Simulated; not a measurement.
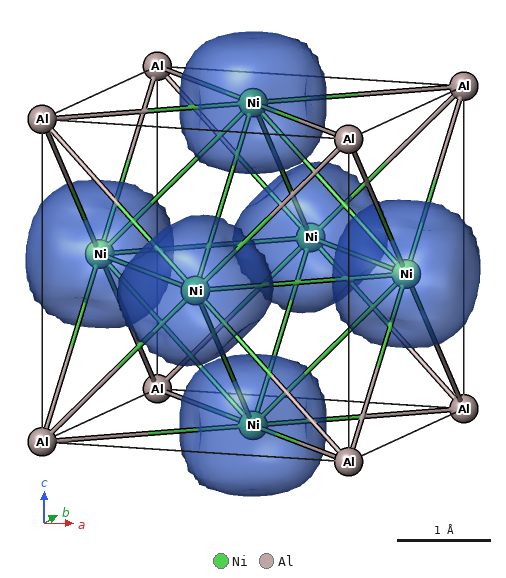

The picture shows: AlNi3. Isosurface of the spin density (up minus down) at +0.06 e/Å³ (blue), seen slightly off an axis. Sticks mark near contacts.

Space group Pm-3m; a cell that goes back to a database of computed crystals (as listed there, or changed since), not necessarily the ambient phase; computed pressure about 14 GPa in this cell; spin-polarised.

Computed with Kohn-Sham DFT of a periodic cell, PBE, built-in PAW.

The density is the valence pseudo-density of a PAW calculation; it isn't the true density close to the nuclei.

```yaml
crystal:
  lattice:
    - [3.52305, 0.00000, 0.00000]
    - [0.00000, 3.52305, 0.00000]
    - [0.00000, 0.00000, 3.52305]
  atoms:
    - { symbol: Ni, position: [0.50000, 0.50000, 0.00000] }
    - { symbol: Ni, position: [0.50000, 0.00000, 0.50000] }
    - { symbol: Ni, position: [0.00000, 0.50000, 0.50000] }
    - { symbol: Al, position: [0.00000, 0.00000, 0.00000] }
```

> Which atoms carry the moments, and with what signs?

The largest spin moments sit on Ni: +0.9 μB (×3) in one cell of 4 atoms, with smaller moments on other sites: Al (up to +0.08 μB): parallel main moments (a ferromagnetic arrangement) in this solution. The cell of the calculation (4 atoms) carries 3.0 μB of net spin moment.

Cost: the PBE single point behind this (4 atoms in its input) took 2.7 s (wall time) on 2 threads of Intel Xeon Platinum 8259CL (Skylake/Cascade Lake), with a peak memory of 0.4 GiB. Command: `dft run input.yaml --threads 2 --pin off --max-ram 5632MiB --backend cpu --events-out ev --progress --plain --runs-dir out`. The host was shared, so the time is rough. The program was a development build.
